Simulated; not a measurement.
# Calculations on InGaAs2 and related structures

Part 1: Relaxation

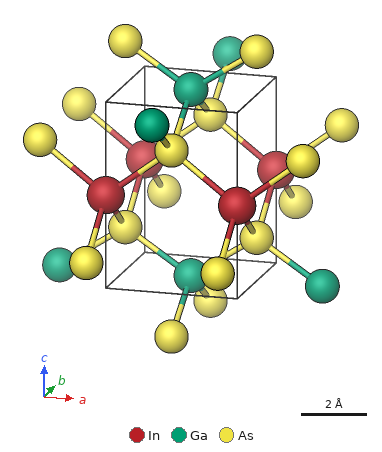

Starting structure of crystalline InGaAs2 (set up in P-4m2). Style: ball-and-stick. Shown: the cell of the calculation, slightly off an axis.

These are results of an electronic-structure code, DFT PBE, scalar-relativistic, plane waves, PAW, not measurements.

Input file:
```yaml
crystal:
  lattice:
    - [4.2250012014, 0.0, 0.0]
    - [0.0, 4.2250012014, 0.0]
    - [0.0, 0.0, 5.962148]
  atoms:
    - { symbol: In, position: [0.0, 0.0, 0.5] }
    - { symbol: Ga, position: [0.5, 0.5, 0.0] }
    - { symbol: As, position: [0.5, 0.0, 0.768475] }
    - { symbol: As, position: [0.0, 0.5, 0.231525] }
basis:
  ecutwfc: 420
kpoints:
  mp_grid: { grid: [10, 10, 8] }
hamiltonian:
  xc: pbe
scf:
  occupations: { method: gaussian, width: 0.1 }
output:
  forces: true
  stress: true
  eigenvalues: true
  write_density: true
  write_potential: true
  elf: true
  volumetric_format: npy
relax:
  adjacent_minimum: "off"
  f_tol: 0.005
  max_steps: 80
  cell: { stress_tol: 0.05 }
```

Launched with:
```bash
dft run input.yaml --threads 1 --pin off --max-ram 2560MiB --backend cpu --events-out ev --progress --plain --runs-dir out
```

### What does the optimiser find from here?

Over 2 accepted moves (3 points after the start) the energy falls by 0.3 meV per atom. Largest force component: 0.055 eV/Å at the start, 0.004 eV/Å at the end. Pressure: −0.05 GPa at the start and 0.00 GPa at the end. At 1 point the geometry stayed and the basis and grid were re-selected for the new cell (energy shift of less than 0.05 meV per atom at most each time). The largest moves relative to the cell, 0.005 Å, are those of As3 and As4. As3 goes along +c. In and Ga stay in place. Cell: a = b 4.225 → 4.209 Å (−0.4 %), c 5.962 → 6.000 Å (+0.6 %). Volume −0.1 %. Some distances before and after: Ga2–As3 2.524 → 2.519 Å. The space group stays P-4m2 (No. 115). Cost: 4.1 min on 1 thread of Intel(R) Xeon(R) Processor @ 2.50GHz (Skylake/Cascade Lake), with other jobs on the host, peak memory 0.61 GiB.

History of the run:

```
step  E − E(0), meV/atom  largest force component, eV/Å  pressure, GPa  volume, Å³/atom                      note
   0                0.00                         0.0546          -0.05           26.607                          
   1               -0.27                         0.0310          -0.08           26.607                          
   2               -0.31                         0.0040           0.00           26.573                          
   3               -0.30                         0.0040           0.00           26.573  same geometry, new basis
```

Part 2: Relaxation

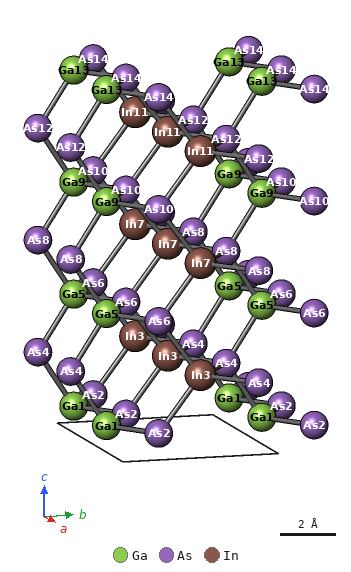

A slab of composition In3Ga4As7 (cut from the P-4m2 phase), before the relaxation. A ball-and-stick model of the 2 × 1 repeat of the cell, outlined in the plane, without the vacuum, seen slightly off an axis.

Case: (1 0 0) slab, atoms relaxed. The slab is the (1 0 0) face of InGaAs2.

All numbers below come from DFT PBE, scalar-relativistic, plane waves, PAW.

Input file:
```yaml
crystal:
  lattice:
    - [4.2090815502, 0.0, 0.0]
    - [0.0, 5.9997409559, 0.0]
    - [0.0, 0.0, 27.6272446506]
  atoms:
    - { symbol: Ga, position: [0.5, 0.0, 0.2714711545] }
    - { symbol: As, position: [0.0, 0.2307285583, 0.2714711545] }
    - { symbol: In, position: [0.0, 0.5, 0.3476474363] }
    - { symbol: As, position: [0.5, 0.7692714417, 0.3476474363] }
    - { symbol: Ga, position: [0.5, 0.0, 0.4238237182] }
    - { symbol: As, position: [0.0, 0.2307285583, 0.4238237182] }
    - { symbol: In, position: [0.0, 0.5, 0.5] }
    - { symbol: As, position: [0.5, 0.7692714417, 0.5] }
    - { symbol: Ga, position: [0.5, 0.0, 0.5761762818] }
    - { symbol: As, position: [0.0, 0.2307285583, 0.5761762818] }
    - { symbol: In, position: [0.0, 0.5, 0.6523525637] }
    - { symbol: As, position: [0.5, 0.7692714417, 0.6523525637] }
    - { symbol: Ga, position: [0.5, 0.0, 0.7285288455] }
    - { symbol: As, position: [0.0, 0.2307285583, 0.7285288455] }
basis:
  ecutwfc: 420
kpoints:
  mp_grid: { grid: [8, 6, 1] }
hamiltonian:
  xc: pbe
scf:
  occupations: { method: gaussian, width: 0.1 }
output:
  forces: true
  eigenvalues: true
  write_density: true
  write_potential: true
  elf: true
  volumetric_format: npy
relax:
  adjacent_minimum: "off"
  f_tol: 0.02
  max_steps: 60
efield:
  axis: 3
  dipole_correction: true
  ramp_width: 0.04
```

Run as
```bash
dft run input.yaml --threads 1 --pin off --max-ram 2560MiB --backend cpu --events-out ev --progress --plain --runs-dir out
```

Where does the relaxation end?

Over 6 accepted moves (7 points after the start) the energy falls by 1.598 eV per cell of the calculation. The largest force component goes from 1.4 to 0.0071 eV/Å. 1 step only repeated the SCF at the same geometry. The largest moves relative to the layer's centre, 0.60 Å, are those of Ga1 and Ga13. Ga1 goes at 34° to the normal (+c side). By element the largest moves are Ga 0.60 Å, As 0.30 Å, In 0.17 Å. The lattice vectors keep their values. Some distances before and after: As12–Ga13 2.519 → 2.473 Å, As10–In11 2.653 → 2.697 Å, As8–Ga9 2.519 → 2.496 Å, As6–In7 2.653 → 2.666 Å. Bond angles that change, for instance: Ga1–As2–In3 109.6° → 88.4°, Ga1–As4–Ga5 113.3° → 98.2°, As2–Ga1–As4 107.6° → 122.6°.

After the run, drawn alike:

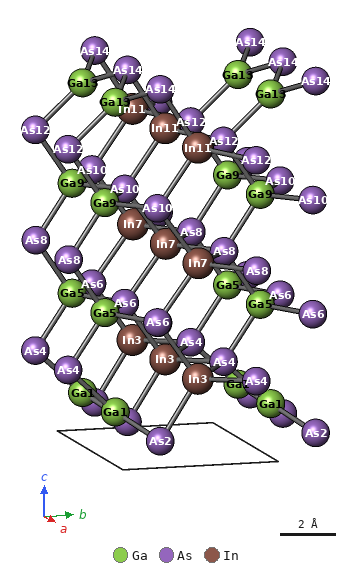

Part 3: A change

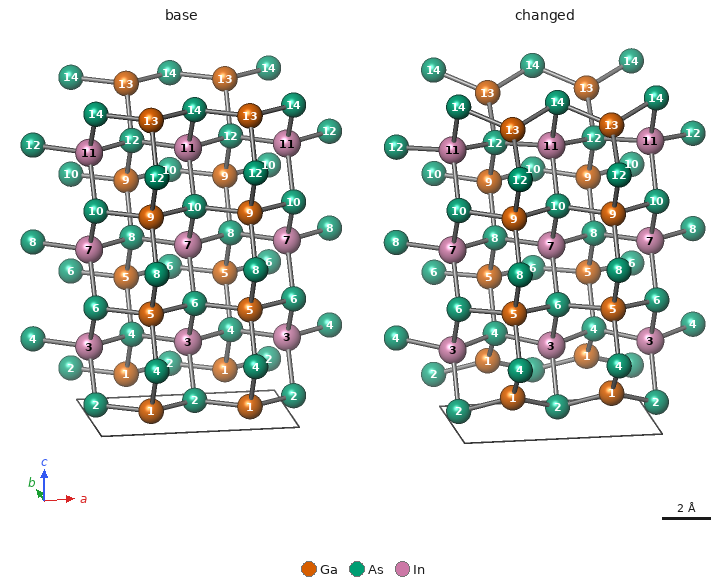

Left: a (1 0 0) slab of InGaAs2 as cut from the relaxed bulk. Right: the same structure after one change, at the same scale. The picture is a ball-and-stick view of the 2 × 1 repeat of the cell, outlined in the plane, without the vacuum, seen slightly off an axis.

These are results of an electronic-structure code, DFT PBE, scalar-relativistic, plane waves, PAW, not measurements. Settings: plane-wave cutoff 420 eV; occupations gaussian; smearing width 0.1 eV; no spin polarisation. The k-mesh is chosen for each cell (8×6×8, 8×6×1).

The atoms of the slab are relaxed at the bulk's in-plane cell.

And its effect?

The slab isn't stoichiometric; relaxing it gains 0.508 J/m². The top spacing, between the GaAs and InAs planes, goes from 2.10 to 1.97 Å (−6.4 %), the bottom one (GaAs to InAs) from 2.10 to 1.97 Å (−6.4 %). The top plane rumples by 0.79 Å. The cell doesn't change. The largest moves relative to the layer's centre, 0.60 Å, are those of Ga1 and Ga13. Ga1 goes at 34° to the normal (+c side). By element the largest moves are Ga 0.60 Å, As 0.30 Å, In 0.17 Å. Some distances before and after: As–Ga 2.519 → 2.473 to 2.528 Å, As–In 2.653 → 2.655 to 2.697 Å.
